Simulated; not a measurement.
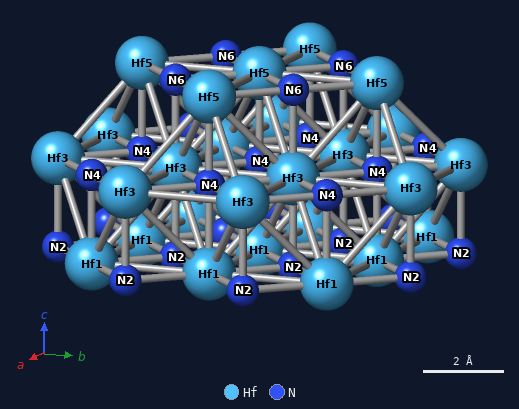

A slab of composition HfN (cut from the Fm-3m phase), before the relaxation. The picture is a ball-and-stick view of the atoms within 5.8 Å of the atom that moves most (axes of the 2 × 3 repeat of the cell, outlined in the plane, without the vacuum), seen slightly off an axis.

Case: (1 0 0) slab, atoms relaxed. The slab is the (1 0 0) face of HfN.

The calculation used DFT r2SCAN, scalar-relativistic, plane waves, PAW.

Input file:
```yaml
crystal:
  lattice:
    - [3.1999394349, 0.0, 0.0]
    - [0.0, 3.1999394349, 0.0]
    - [0.0, 0.0, 24.0507954953]
  atoms:
    - { symbol: Hf, position: [0.5, 0.5, 0.3118399972] }
    - { symbol: "N", position: [0.0, 0.0, 0.3118399972] }
    - { symbol: Hf, position: [0.0, 0.0, 0.4059199986] }
    - { symbol: "N", position: [0.5, 0.5, 0.4059199986] }
    - { symbol: Hf, position: [0.5, 0.5, 0.5] }
    - { symbol: "N", position: [0.0, 0.0, 0.5] }
    - { symbol: Hf, position: [0.0, 0.0, 0.5940800014] }
    - { symbol: "N", position: [0.5, 0.5, 0.5940800014] }
    - { symbol: Hf, position: [0.5, 0.5, 0.6881600028] }
    - { symbol: "N", position: [0.0, 0.0, 0.6881600028] }
basis:
  ecutwfc: 500
kpoints:
  mp_grid: { grid: [11, 11, 1] }
hamiltonian:
  xc: r2scan
scf:
  occupations: { method: gaussian, width: 0.1 }
output:
  forces: true
  eigenvalues: true
relax:
  adjacent_minimum: "off"
  f_tol: 0.02
  max_steps: 60
efield:
  axis: 3
  dipole_correction: true
```

**What does the optimiser find from here?**

Over 5 geometry steps the energy falls by 0.319 eV per cell of the calculation. Largest force component: 1.6 eV/Å at the start, 0.018 eV/Å at the end. The largest moves relative to the structure's centre, 0.12 Å, are those of Hf1 and Hf9. Hf1 goes along the normal (+c). By element the largest moves are Hf 0.12 Å, N 0.10 Å. The cell stays as it was. Among the contacts that change: Hf1–Hf3 3.200 → 3.097 Å, Hf1–N4 2.263 → 2.174 Å, N2–Hf3 2.263 → 2.338 Å, N4–Hf5 2.263 → 2.229 Å. Among the angles between lasting bonds that change: Hf1–N2–Hf1 180.0° → 168.8°, Hf1–N2–Hf3 90.0° → 84.4°, Hf3–N4–Hf3 180.0° → 177.0°.

The end point in the same view:

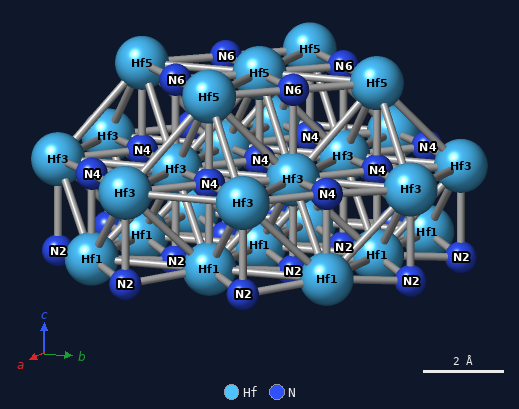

Limits of the set-up: the cell has an odd number of electrons but was run without spin polarisation.

Run time: the r2SCAN relaxation behind this (10 atoms in its input) took 7.3 min of wall time on one thread (processor not recorded). The program was a development build.
